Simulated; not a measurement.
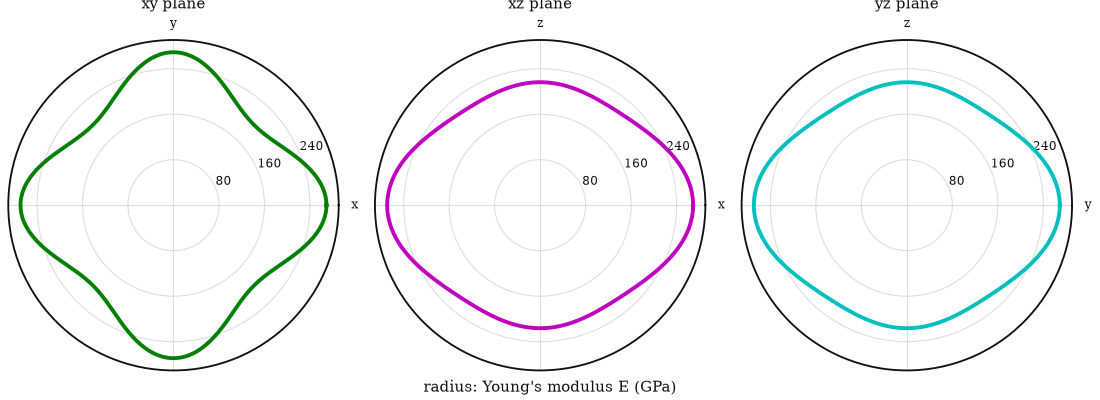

Plotted: Young's modulus as a function of direction in the xy, xz and yz planes for TaRu, space group P4/mmm (No. 123).

The given structure:
```yaml
crystal:
  lattice:
    - [3.04720, 0.00000, 0.00000]
    - [0.00000, 3.04720, 0.00000]
    - [0.00000, 0.00000, 3.38918]
  atoms:
    - { symbol: Ta, position: [0.50000, 0.50000, 0.50000] }
    - { symbol: Ru, position: [0.00000, 0.00000, 0.00000] }
```

How it was computed, with an electronic-structure code: elastic stress-strain coefficients at zero temperature from small strains of the given cell, Voigt order xx yy zz yz xz xy, Cartesian axes of the cell vectors; plane waves with PAW datasets, Γ-centred k mesh. Level: r2SCAN, no spin polarisation.

```tsv
setting	value
wave cutoff	500 eV
k mesh	14×14×12
occupations	Fermi–Dirac
smearing width	0.15 eV
ions	relaxed
strain amplitude	0.005
```

This calculation gives: bulk modulus 268.2 GPa, shear modulus 80.7 GPa, least Young's modulus over all directions 199.8 GPa and largest 269.0 GPa.

Now the level changes from r2SCAN to LDA, and the cell is that level's own (15.19 against 15.73 Å³/atom). The second calculation uses wave cutoff 420.0 eV. How do these quantities change?

The bulk modulus rises from 268.2 to 286.0 GPa (+6.6 %), the shear modulus falls from 80.7 to 78.8 GPa (−2.4 %), the least Young's modulus over all directions rises from 199.8 to 203.4 GPa (+1.8 %) and the largest falls from 269.0 to 248.2 GPa (−7.7 %).

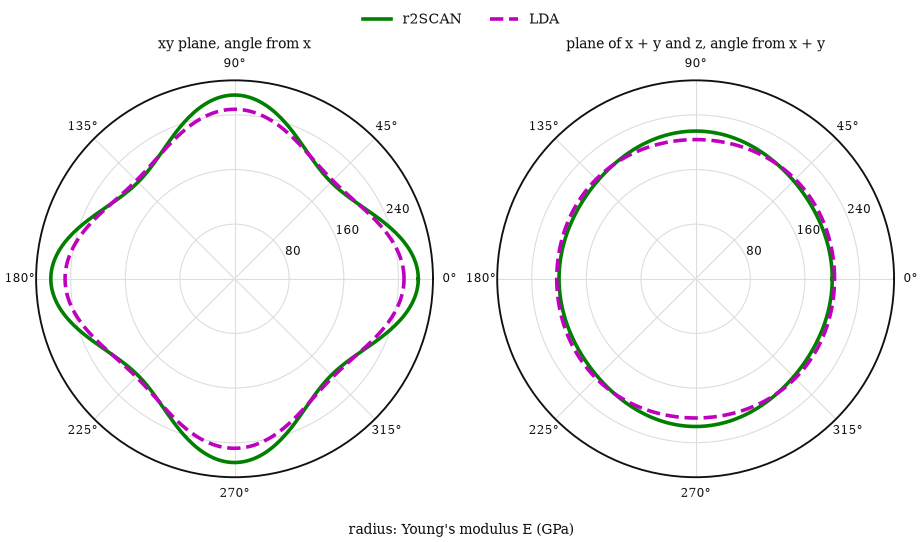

The two results together.

For both, limits of the calculation: metal sensitive to the k mesh.

Wall time of the runs with 2 atoms in the input: LDA elastic-constant run, 2.1 min; r2SCAN elastic-constant run, 5 min. They ran on one thread of Intel Xeon 6975P-C (Granite Rapids). Launch command: `dft run input.yaml --threads 1 --pin off --max-ram 3072MiB --backend cpu --events-out ev --progress --plain --runs-dir out`. The times give a sense of scale, and aren't a controlled comparison. The hosts were shared, so the times are rough. The program was a development build.
